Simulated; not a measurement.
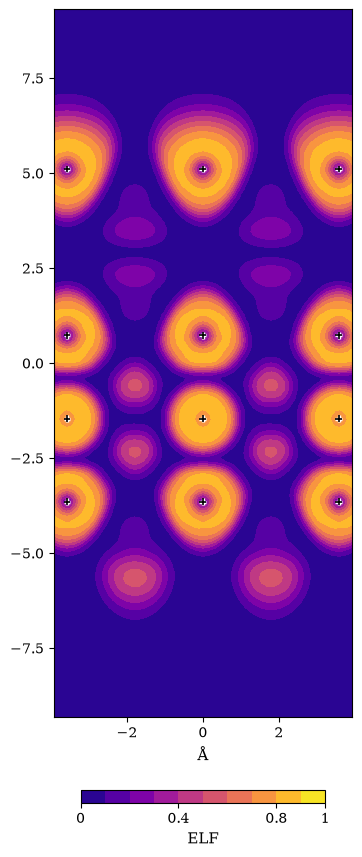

The ELF on a plane through atoms (crosses mark nuclei in the plane).

These are results of DFT r2SCAN, scalar-relativistic, plane waves, PAW, not measurements.

Candidates:
A. HfO$_{2}$ (slab), a = 3.58 Å, b = 3.58 Å, c = 25.22 Å, α = 90.00°, β = 90.00°, γ = 120.00°. Not relaxed (largest force component 1.0 eV/Å).
B. InGa$_{3}$N$_{4}$, a = 3.27 Å, b = 3.27 Å, c = 10.72 Å, α = 90.00°, β = 90.00°, γ = 120.00°. Space group P3m1; a structure from a database of computed crystals, not necessarily the ambient phase.

> Which system is this?

Candidate A: HfO$_{2}$ on the (100) plane of the calculation cell, a cut from vacuum to vacuum, which holds O and Hf. Hf–O (2.19 Å): the ELF peaks at about 0.85 in the valence shell of O, 0.6 Å from its nucleus, and drops to about 0.15 between the two atoms (no shared electron pair shows on this line).

Wall-clock times: r2SCAN single point (12 atoms), 89 s on one thread; r2SCAN cell relaxation (8 atoms), 2.7 min on 2 threads. They ran on AMD EPYC 7R43 (Zen 3). This isn't a like-for-like benchmark. The hosts were shared with other jobs. The program was a development build.
